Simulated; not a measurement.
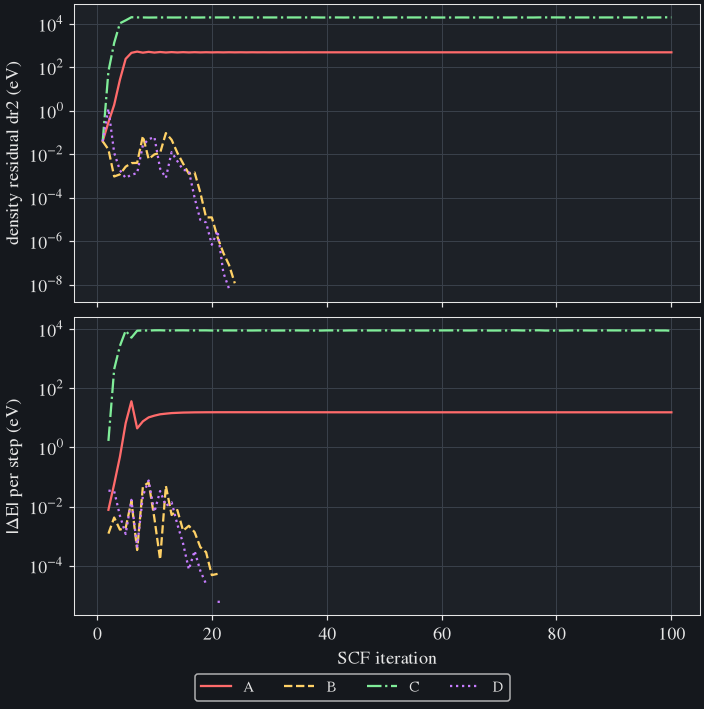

Convergence of one system under several settings.
The run: GdMg3 (Fm-3m, 4 atoms in the cell), by the program, DFT, PBE, PAW, plane waves, scalar-relativistic; cutoff 420 eV, 7×7×7 k-mesh, Fermi–Dirac smearing of 0.05 eV.
All start from atomic densities corrected by a trained network.
Iteration limit: 100.

A: linear mixing, beta 0.1, no preconditioner
B: Broyden, beta 0.3, preconditioner ldos
C: linear mixing, beta 0.9, no preconditioner
D: Broyden, beta 0.3, preconditioner local_kerker

**Which runs converged, and in how many iterations?**

Run D converged in 23 iterations. Run B converged in 24 iterations. Run A stopped unconverged after 100 (the residual grew by about 4 orders of magnitude and ended in a two-step oscillation). Run C stopped unconverged after 100 (the residual grew by about 6 orders of magnitude and ended in a two-step oscillation).

The converged runs agree in energy within 1 meV per atom.

Timing: 4 timed runs behind this (inputs of 4 atoms; 2 unconverged or failed) lasted 2 s to 1.8 min of wall time each, on 2 threads of Intel Xeon 6975P-C (Granite Rapids). The hosts were shared with other jobs. The program was a development build.
